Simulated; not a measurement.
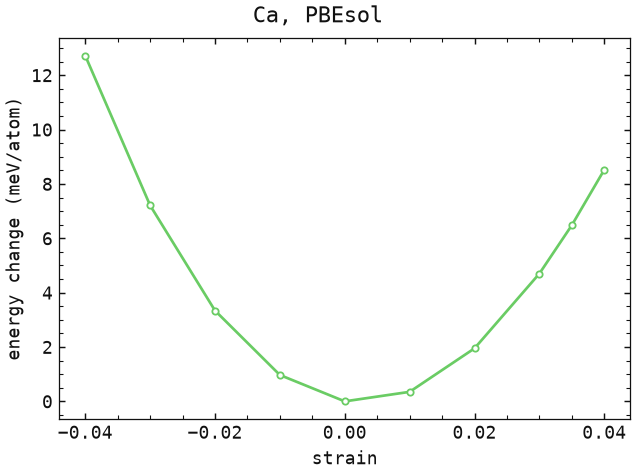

The figure shows the energy change against strain for Ca, space group Pm-3m (No. 221).

Structure:
```yaml
crystal:
  lattice:
    - [3.44720, 0.00000, 0.00000]
    - [0.00000, 3.44720, 0.00000]
    - [0.00000, 0.00000, 3.44720]
  atoms:
    - { symbol: Ca, position: [0.00000, 0.00000, 0.00000] }
```

How it was computed, with an electronic-structure code: homogeneous strain of a crystal along one Voigt pattern with engineering shear, fractional coordinates fixed, by plane-wave density functional theory with PAW datasets, free energies less that of the undisturbed cell, pressure positive in compression; scalar-relativistic. Level: PBEsol, no spin polarisation.

- wave cutoff: 420 eV
- k mesh: 18×18×18
- occupations: Gaussian
- smearing width: 0.15 eV
- k shift: (0, 0, 0) (mesh steps)
- start: relaxed
- strain pattern: (0, 0, 1, 0, 0, 0) (xx yy zz yz xz xy with engineering shear)

From this curve and the settings, what does the calculation give for the tensile stress summed over the strain pattern and pressure at the same points?

The tensile stress summed over the strain pattern rises from −2.495 GPa at strain −0.040 to 1.687 GPa at 0.040, and changes sign near 0.002. The pressure falls from 0.660 GPa at strain −0.040 to −0.290 GPa at 0.040, and changes sign near 0.010.

```tsv
strain	tensile stress summed over the strain pattern (GPa)	pressure (GPa)
-0.040	-2.495	0.660
-0.030	-1.827	0.508
-0.020	-1.215	0.367
-0.010	-0.647	0.236
0.000	-0.114	0.114
0.010	0.386	0.001
0.020	0.856	-0.105
0.030	1.291	-0.202
0.035	1.494	-0.247
0.040	1.687	-0.290
```

Run times: 10 of the runs behind this (PBEsol single point) took 3.6 to 17 s of wall time each (median 12 s), on one thread (processor not recorded). The program was a development build.
